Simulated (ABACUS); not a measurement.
WSi2: single-point calculation at one volume of an equation of state (part 1 of 2)

- system: WSi2 (I4/mmm, 3 atoms in the cell)
- method: Kohn-Sham DFT of a periodic cell, PBE, PseudoDojo NC SR 0.4.1 PBE standard, no spin polarisation (ABACUS 3.10.1)

The structure derives from an entry of the Crystallography Open Database. It belongs to a series of runs on one base structure; here: volume scaled by 1.0.

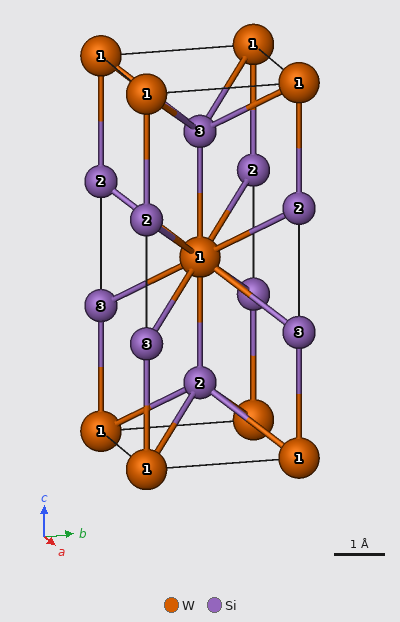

**Figure 1.** The structure (ball-and-stick view of the cell 2 times as large as that of the calculation, set on its symmetry axes, seen slightly off an axis; atoms are numbered from 1 in the order of the input).

The input
```
INPUT_PARAMETERS
suffix              Si2W
calculation         scf
basis_type          pw
pseudo_dir          ./
symmetry            1
dft_functional      pbe
ecutwfc             74
pseudo_rcut         10
nspin               1
nbands              15
ks_solver           dav
smearing_method     fd
smearing_sigma      0.00367493
scf_thr             1e-08
scf_nmax            100
mixing_type         broyden
mixing_beta         0.7
cal_force           1
cal_stress          1
kpar                4
```

File STRU
```
ATOMIC_SPECIES
W 183.8400 W.upf
Si 28.0850 Si.upf

LATTICE_CONSTANT
1.8897261246

LATTICE_VECTORS
-1.6069000000 1.6069000000 3.9149500000
1.6069000000 -1.6069000000 3.9149500000
1.6069000000 1.6069000000 -3.9149500000

ATOMIC_POSITIONS
Direct

W
0.0
1
0.0000000000 0.0000000000 0.0000000000 1 1 1

Si
0.0
2
0.6653000000 0.6653000000 0.0000000000 1 1 1
0.3347000000 0.3347000000 0.0000000000 1 1 1
```

File KPT
```
K_POINTS
0
Gamma
12 12 12 0 0 0
```

Run as:
```bash
OMP_NUM_THREADS=1 mpirun -np 4 abacus > log
```

What the program printed
```
ABACUS v3.10.1

               Atomic-orbital Based Ab-initio Computation at UStc

 ------------------------------------------------------------------------------------

 READING GENERAL INFORMATION
                           global_out_dir = OUT.Si2W/
                           global_in_card = INPUT
                               pseudo_dir = ./
                              orbital_dir =
                                    DSIZE = 4
                                    GSIZE = 1

 READING UNITCELL INFORMATION
                                    ntype = 2
                  lattice constant (Bohr) = 1.88973
              lattice constant (Angstrom) = 1

 READING ATOM TYPE 1
                               atom label = W
                      L=0, number of zeta = 1
                      L=1, number of zeta = 1
                      L=2, number of zeta = 1
             number of atom for this type = 1

 READING ATOM TYPE 2
                               atom label = Si
                      L=0, number of zeta = 1
                      L=1, number of zeta = 1
                      L=2, number of zeta = 1
             number of atom for this type = 2

                        TOTAL ATOM NUMBER = 3
DIRECT COORDINATES
    atom                   x                   y                   z     mag                  vx                  vy                  vz
taud_W1            0.0000000000        0.0000000000        0.0000000000  0.0000        0.0000000000        0.0000000000        0.0000000000
taud_Si1            0.6653000000        0.6653000000        0.0000000000  0.0000        0.0000000000        0.0000000000        0.0000000000
taud_Si2            0.3347000000        0.3347000000        0.0000000000  0.0000        0.0000000000        0.0000000000        0.0000000000

                          Volume (Bohr^3) = 272.873
                             Volume (A^3) = 40.4356

 Lattice vectors: (Cartesian coordinate: in unit of a_0)
              -1.6069             +1.6069            +3.91495
              +1.6069             -1.6069            +3.91495
              +1.6069             +1.6069            -3.91495
 Reciprocal vectors: (Cartesian coordinate: in unit of 2 pi/a_0)
                   +0           +0.311158           +0.127716
            +0.311158                  +0           +0.127716
            +0.311158           +0.311158                  +0
 The esolver type has been set to : ksdft_pw

                PAO radial cut off (Bohr) = 10

 Read in pseudopotential file is W.upf
                     pseudopotential type = NC
          exchange-correlation functional = PBE
                 nonlocal core correction = 1
                        valence electrons = 14
                                     lmax = 3
                           number of zeta = 4
                     number of projectors = 8
                           L of projector = 0
                           L of projector = 0
                           L of projector = 1
                           L of projector = 1
                           L of projector = 2
                           L of projector = 2
                           L of projector = 3
                           L of projector = 3
                PAO radial cut off (Bohr) = 10

 Read in pseudopotential file is Si.upf
                     pseudopotential type = NC
          exchange-correlation functional = PBE
                 nonlocal core correction = 1
                        valence electrons = 4
                                     lmax = 2
                           number of zeta = 2
                     number of projectors = 6
                           L of projector = 0
                           L of projector = 0
                           L of projector = 1
                           L of projector = 1
                           L of projector = 2
                           L of projector = 2
     initial pseudo atomic orbital number = 18

 SETUP THE ELECTRONS NUMBER
             electron number of element W = 14
       total electron number of element W = 14
            electron number of element Si = 4
      total electron number of element Si = 8
            AUTOSET number of electrons:  = 22
                           occupied bands = 11
                                   NBANDS = 15
                                   NLOCAL = 27

%%%%%%%%%%%%%%%%%%%%%%%%%%%%%%%%%%%%%%%%%%%%%%%%%%%%%%%%%%%%%%%%%%%%%%%%%%%%%%%%%%%%%%%%%%%%%%%%%%%%%%%%%%
 Warning: the number of valence electrons in pseudopotential > 6 for W: [Xe] 4f14 5d4 6s2
 Pseudopotentials with additional electrons can yield (more) accurate outcomes, but may be less efficient.
 If you're confident that your chosen pseudopotential is appropriate, you can safely ignore this warning.
%%%%%%%%%%%%%%%%%%%%%%%%%%%%%%%%%%%%%%%%%%%%%%%%%%%%%%%%%%%%%%%%%%%%%%%%%%%%%%%%%%%%%%%%%%%%%%%%%%%%%%%%%%

 SETUP THE PLANE WAVE BASIS
 energy cutoff for charge/potential (unit:Ry) = 296
            fft grid for charge/potential = [ 48, 48, 48 ]
                        fft grid division = [ 1, 1, 1 ]
        big fft grid for charge/potential = [ 48, 48, 48 ]
                                     nbxx = 110592
                                     nrxx = 110592

 SETUP PLANE WAVES FOR CHARGE/POTENTIAL
                    number of plane waves = 23469
                         number of sticks = 1503

 PARALLEL PW FOR CHARGE/POTENTIAL
     PROC   COLUMNS(POT)             PW
        1           1503          23469
 --------------- sum -------------------
        1           1503          23469
                            number of |g| = 1506
                                  max |g| = 26.7719
                                  min |g| = 0

----------- Double Check Mixing Parameters Begin ------------
mixing_type: broyden
mixing_beta: 0.7
mixing_gg0: 1
mixing_gg0_min: 0.1
mixing_ndim: 8
----------- Double Check Mixing Parameters End ------------

 LATTICE VECTORS: (CARTESIAN COORDINATE: IN UNIT OF A0)
              -1.6069             +1.6069            +3.91495
              +1.6069             -1.6069            +3.91495
              +1.6069             +1.6069            -3.91495
                       right hand lattice = 1
                                   NORM_A = 4.52671
                                   NORM_B = 4.52671
                                   NORM_C = 4.52671
                           ALPHA (DEGREE) = 138.415
                           BETA  (DEGREE) = 138.415
                           GAMMA (DEGREE) = 60.2675

 The lattice vectors have been changed (STRU_SIMPLE.cif)

(for optimal symmetric configuration:)
                             BRAVAIS TYPE = 6
                     BRAVAIS LATTICE NAME = 06. Tetrogonal I (body-centered)
                                    ibrav = 6
                                    IBRAV = 6
                                  BRAVAIS = BODY CENTERED TETROGONAL CELL
                       LATTICE CONSTANT A = 3.2138
                                C/A RATIO = 2.43634
Original cell was already a primitive cell.
                        ROTATION MATRICES = 16
              PURE POINT GROUP OPERATIONS = 16
                   SPACE GROUP OPERATIONS = 16
                              POINT GROUP = D_4h
               POINT GROUP IN SPACE GROUP = D_4h

 SETUP K-POINTS
                                    nspin = 1
                   Input type of k points = Monkhorst-Pack(Gamma)
                                   nkstot = 1728
                       right hand lattice = 1
(for reciprocal lattice: )
                             BRAVAIS TYPE = 6
                     BRAVAIS LATTICE NAME = 06. Tetrogonal I (body-centered)
                                    ibrav = 6
                       right hand lattice = 1
(for k-lattice: )
                             BRAVAIS TYPE = 6
                     BRAVAIS LATTICE NAME = 06. Tetrogonal I (body-centered)
                                    ibrav = 6
                       right hand lattice = 1
                        ROTATION MATRICES = 16
                               nkstot_ibz = 163
K-POINTS REDUCTION ACCORDING TO SYMMETRY
     IBZ    DIRECT_X    DIRECT_Y    DIRECT_Z  WEIGHT  ibz2bz
       1  0.00000000  0.00000000  0.00000000  0.0006       0
       2 -0.08333333  0.00000000  0.08333333  0.0046       1
       3 -0.16666667  0.00000000  0.16666667  0.0046       2
       4 -0.25000000  0.00000000  0.25000000  0.0046       3
       5 -0.33333333  0.00000000  0.33333333  0.0046       4
       6 -0.41666667  0.00000000  0.41666667  0.0046       5
       7  0.50000000  0.00000000  0.50000000  0.0023       6
       8  0.08333333  0.08333333 -0.16666667  0.0046      13
       9 -0.08333333 -0.16666667  0.25000000  0.0093      14
      10 -0.08333333 -0.25000000  0.33333333  0.0093      15
      11 -0.08333333 -0.33333333  0.41666667  0.0093      16
      12  0.41666667  0.08333333  0.50000000  0.0093      17
      13  0.50000000  0.08333333  0.41666667  0.0093      18
      14 -0.08333333  0.41666667 -0.33333333  0.0093      19
      15 -0.08333333  0.33333333 -0.25000000  0.0093      20
      16 -0.08333333  0.25000000 -0.16666667  0.0093      21
      17 -0.16666667  0.08333333  0.08333333  0.0093      22
      18 -0.08333333  0.08333333  0.00000000  0.0023      23
      19 -0.16666667 -0.16666667  0.33333333  0.0046      26
      20 -0.16666667 -0.25000000  0.41666667  0.0093      27
      21  0.33333333  0.16666667  0.50000000  0.0093      28
      22  0.41666667  0.16666667  0.41666667  0.0093      29
      23  0.50000000  0.16666667  0.33333333  0.0093      30
      24 -0.16666667  0.41666667 -0.25000000  0.0093      31
      25 -0.33333333  0.16666667  0.16666667  0.0093      32
      26 -0.16666667  0.25000000 -0.08333333  0.0093      33
      27 -0.16666667  0.16666667  0.00000000  0.0023      34
      28  0.25000000  0.25000000  0.50000000  0.0046      39
      29  0.33333333  0.25000000  0.41666667  0.0093      40
      30  0.41666667  0.25000000  0.33333333  0.0093      41
[... 133 further k points ...]

                               nkstot now = 163
[... K-POINTS DIRECT COORDINATES: 163 rows ...]

           k-point number in this process = 41
       minimum distributed K point number = 40
[... stars of the k points ...]

[... K-POINTS CARTESIAN COORDINATES: 41 rows ...]

[... K-POINTS DIRECT COORDINATES: 41 rows ...]

 SETUP PLANE WAVES FOR WAVE FUNCTIONS
     energy cutoff for wavefunc (unit:Ry) = 74
              fft grid for wave functions = [ 48, 48, 48 ]
                    number of plane waves = 4311
                         number of sticks = 483

 PARALLEL PW FOR WAVE FUNCTIONS
     PROC   COLUMNS(POT)             PW
        1            483           4311
 --------------- sum -------------------
        1            483           4311

 SETUP NONLOCAL PSEUDOPOTENTIALS IN PLANE WAVE BASIS
 W non-local projectors:
 projector 1 L=0
 projector 2 L=0
 projector 3 L=1
 projector 4 L=1
 projector 5 L=2
 projector 6 L=2
 projector 7 L=3
 projector 8 L=3
 Si non-local projectors:
 projector 1 L=0
 projector 2 L=0
 projector 3 L=1
 projector 4 L=1
 projector 5 L=2
 projector 6 L=2
      TOTAL NUMBER OF NONLOCAL PROJECTORS = 68
```
